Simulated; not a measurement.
Input

```
crystal:
  lattice:
    - [0.0, 2.04275, 2.04275]
    - [2.04275, 0.0, 2.04275]
    - [2.04275, 2.04275, 0.0]
  atoms:
    - { symbol: Ag, position: [0.0, 0.0, 0.0] }
hamiltonian:
  xc: pbesol
  pseudopotentials: { kind: paw }
kpoints:
  mp_grid: { grid: [6, 6, 6] }
scf:
  occupations: { method: fermi_dirac, width: 0.05 }
  n_extra_bands: 6
output:
  forces: true
  stress: true
  eigenvalues: true
  dos: { projected: true, de: 0.05, nscf_kmesh: { grid: [9, 9, 9] } }
  write_density: true
  write_potential: true
  elf: true
  volumetric_format: npy
```

Command:

```sh
dft run input.yaml --threads 2 --pin off --max-ram 5632MiB --backend cpu --events-out ev --progress --plain --runs-dir out
```

Below, planes, directions and counts refer to the conventional cell (a = 4.09 Å, b = 4.09 Å, c = 4.09 Å, α = 90.00°, β = 90.00°, γ = 90.00°).

Space group Fm-3m.

These are results of an electronic-structure code, Kohn-Sham DFT of a periodic cell, PBEsol, built-in PAW, not measurements.

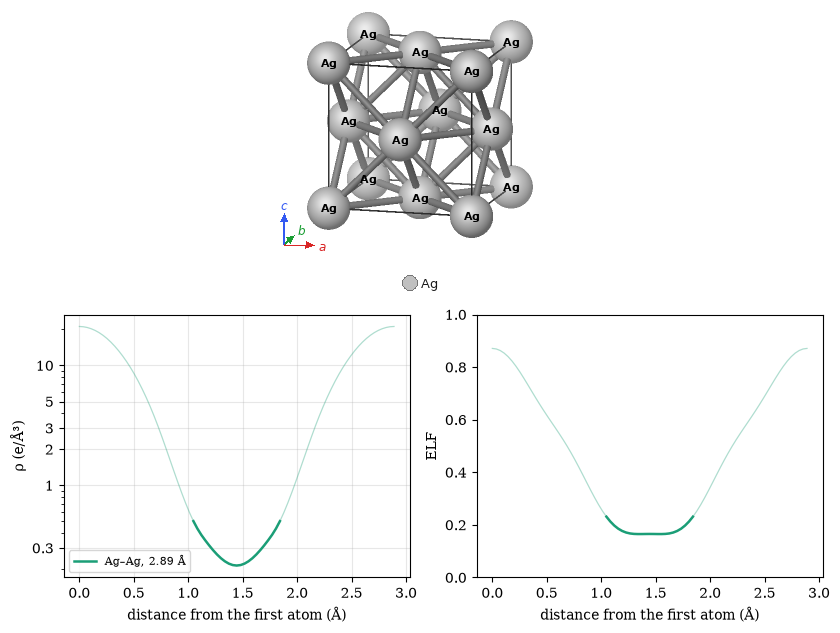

Ag. Valence pseudo-density and electron localisation function along straight lines between neighbouring atoms. Thin, pale parts lie inside the atomic spheres. The structure is drawn too.

In a PAW calculation such maps are meaningful between the atoms, not at the nuclei.

Question: What can be read from the curves?

Answer: Ag–Ag (2.89 Å): the density is about 0.21 e/Å³ at the midpoint; the ELF is about 0.15 at the midpoint (no localised pair shows between them).

The run behind this took 0.94 s (wall time) on 2 threads of Arm Neoverse N1, with a peak memory of 0.25 GiB. The host was shared with other jobs. The program was a development build.
